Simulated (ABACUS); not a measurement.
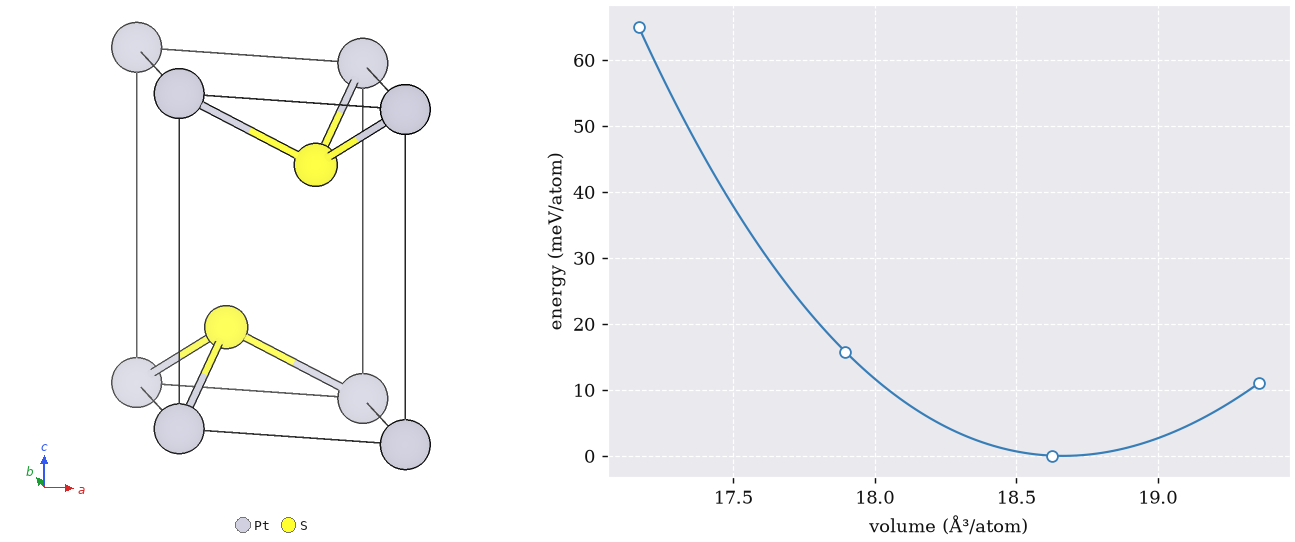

Plotted: energy against volume for PtS₂, space group P-3m1 (No. 164). The conventional cell is drawn beside the plot.

Starting cell:
```
Pt S
1.0
     3.54320    0.00000    0.00000
    -1.77160    3.06850    0.00000
     0.00000    0.00000    5.03880
Pt S
1 2
Direct
  0.00000 0.00000 0.00000
  0.66667 0.33333 0.77300
  0.33333 0.66667 0.22700
```

Computed with ABACUS 3.10.1: DFT in plane waves or numerical atomic orbitals with pseudopotentials, no spin polarisation; energies at scaled volumes of the given cell, shape and fractions fixed, counted from the fit's minimum, third-order Birch-Murnaghan fit. Level: LDA-PW92.

```csv
setting,value
k mesh,7×7×4
occupations,Fermi–Dirac
smearing width,0.05 eV
potentials,PseudoDojo NC SR 0.4.1 LDA standard
wave cutoff,1143 eV
density cutoff,4572 eV
program settings,basis pw
```

From this curve and the settings, what does the calculation give for the pressure at the same points?

The pressure falls from 15.03 GPa at volume 17.17 Å³/atom to −4.93 GPa at 19.36 Å³/atom, and changes sign near 18.67 Å³/atom.

```json
{"volume (Å³/atom)": "17.17", "pressure (GPa)": "15.03"}
{"volume (Å³/atom)": "17.90", "pressure (GPa)": "6.83"}
{"volume (Å³/atom)": "18.63", "pressure (GPa)": "0.30"}
{"volume (Å³/atom)": "19.36", "pressure (GPa)": "-4.93"}
```

Caveats: spin-orbit coupling left out, heavy elements; the atomic fractions, and in a volume scan the shape, are frozen while scaling, which makes layered, chain and framework solids too stiff.

Run times: 4 of the runs behind this (LDA-PW92 equation of state; inputs of 3 atoms) needed 16 to 18 s of wall time each, on 4 MPI ranks of Intel Xeon Platinum 8259CL (Skylake/Cascade Lake). The hosts were shared with other jobs.
